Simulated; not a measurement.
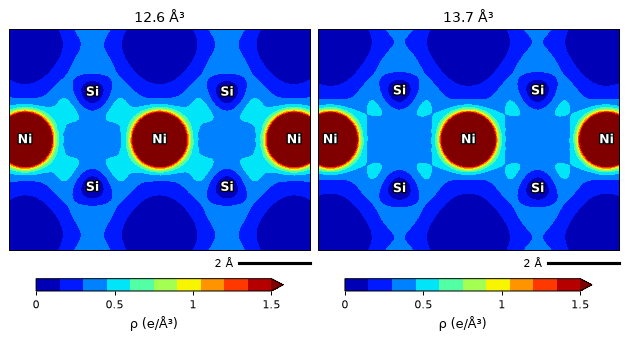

Si$_{2}$Ni. The valence charge density (pseudo) of cells scaled evenly to different volumes (given per atom above each panel), on the (11̄0) plane of each (indices in the axes of the cell below), at one length scale and on one colour scale.

The program warned that a starting moment wasn't kept; spin-polarised, but the moments vanished.

All numbers below come from an electronic-structure code, Kohn-Sham DFT of a periodic cell, PBE, built-in PAW.

In a PAW calculation such maps are meaningful between the atoms, not at the nuclei.

The largest cell:

```
Ni Si
1.0
     0.00000    2.73857    2.73857
     2.73857    0.00000    2.73857
     2.73857    2.73857    0.00000
Ni Si
1 2
Cartesian
  0.0000 0.0000 0.0000
  4.1079 4.1079 4.1079
  1.3693 1.3693 1.3693
```

| volume (Å³/atom) | Si–Ni contact in the plane (Å) | ρ at its midpoint (e/Å³) | pressure (GPa) | 
| --- | --- | --- | --- |
| 12.64 | 2.309 | 0.502 | 10.8 | 
| 12.90 | 2.325 | ? | ? | 
| 13.69 | 2.372 | 0.452 | −2.0 | 

> What values belong in the row with question marks?

Over the known rows ln ρ falls by 1.67 per Å of Si–Ni distance (the line through the two), which gives 0.489 e/Å³ at 2.325 Å; the calculation gives 0.489 e/Å³. For the pressure, a straight line in volume between the neighbouring rows gives 7.6 GPa; the calculation gives 7.2, lower because pressure rises ever faster on compression.

Time and hardware: 3 timed runs behind this (PBE single point; inputs of 3 atoms) took 4.9 to 6.2 s of wall time each, on one thread of Intel Xeon at 2.3 GHz. Launch command: `dft run input.yaml --threads 1 --pin off --max-ram 3584MiB --backend cpu --events-out ev --progress --plain --runs-dir out`. The hosts were shared, and the program was a development build.
